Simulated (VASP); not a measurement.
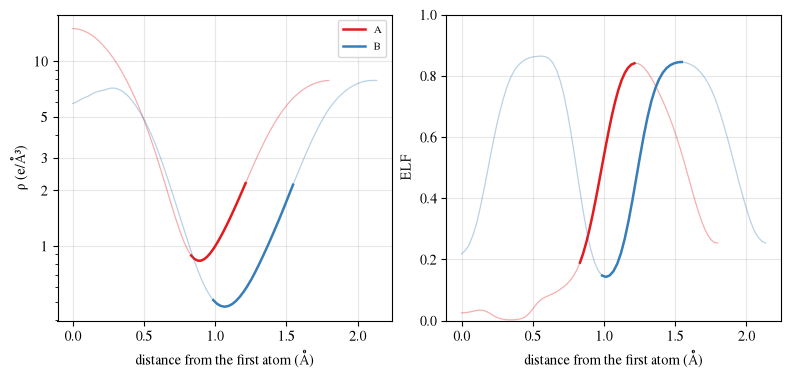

Figure 1: ScCuO2. Valence charge density (pseudo) and electron localisation function along straight lines between neighbouring atoms. Thin, pale parts lie inside the atomic spheres.

Space group R-3m; not relaxed (largest force 0.9 eV/Å); computed pressure about 2 GPa in this cell.

Computed with Kohn-Sham DFT of a periodic cell, PBE, VASP PAW PBE potentials, gw, light (VASP 6.6.1).

In a PAW calculation such maps are meaningful between the atoms, not at the nuclei.

### Which curve belongs to which contact (Cu–O and Sc–O)? The first atom named is at distance zero.

Curve A: Cu–O (1.80 Å): ρ at the midpoint is about 0.83 e/Å³; the ELF peaks at about 0.85 in the valence shell of O, 0.6 Å from its nucleus, and is about 0.30 at the midpoint (no shared electron pair shows on this line). Curve B: Sc–O (2.13 Å): ρ is about 0.47 e/Å³ halfway; the ELF peaks at about 0.85 in the valence shell of O, 0.6 Å from its nucleus, and is about 0.15 at the midpoint (no localised pair shows between them).

Time and hardware: the PBE single point behind this (4 atoms in its input) took 2.5 min of wall time on one MPI rank of Intel Xeon Platinum 8488C (Sapphire Rapids). The command was `mpirun -np 1 vasp_std > vasp.out`. The host was shared with other jobs.
